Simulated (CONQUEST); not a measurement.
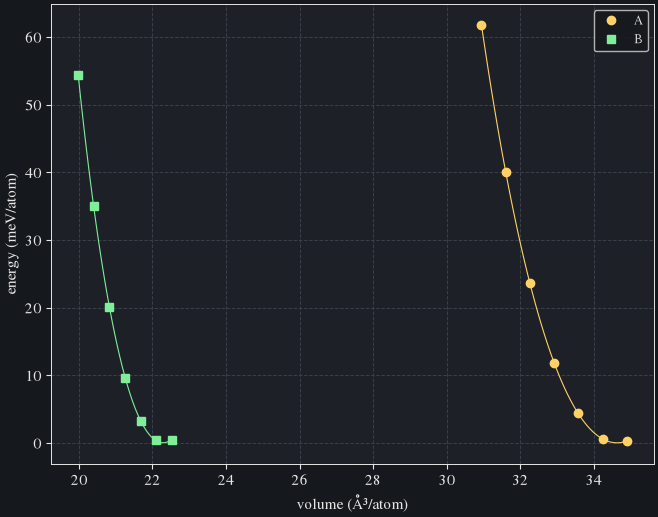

The figure compares two calculations of the energy against volume, each curve from its own zero. The first is for CdTe, space group F-43m (No. 216).

The cell holds 4 atoms.

Method: DFT in numerical atomic orbitals with pseudopotentials, no spin polarisation; energies at scaled volumes of the given cell, shape and fractions fixed, counted from the fit's minimum, third-order Birch-Murnaghan fit (CONQUEST 1.3). Level: PBEsol.

- k mesh: 6×6×4
- occupations: Fermi–Dirac
- smearing width: 0.05 eV
- potentials: PseudoDojo NC PBEsol
- program settings: basis DZP, grid points 48,48,60

In the second, Cd is replaced by Be on all its sites, which gives BeTe in the same structure. The second calculation uses k mesh 7×7×5.

Q: Which of A and B is the second calculation, and what did the change do?

A: B. The equilibrium volume falls from 34.63 to 22.29 Å³/atom (−36 %) and the bulk modulus rises from 40.9 to 59.2 GPa (+45 %).

V0 and the bulk modulus come from third-order Birch–Murnaghan fits.

Timing: of two timed runs behind this (PBEsol equation of state), the shorter took 3.3 min of wall time and the longer 6.2 min, on one thread of AMD EPYC 7R43 (Zen 3) or AMD EPYC 9R45 (Zen 5). The hosts were shared, so the times are rough.
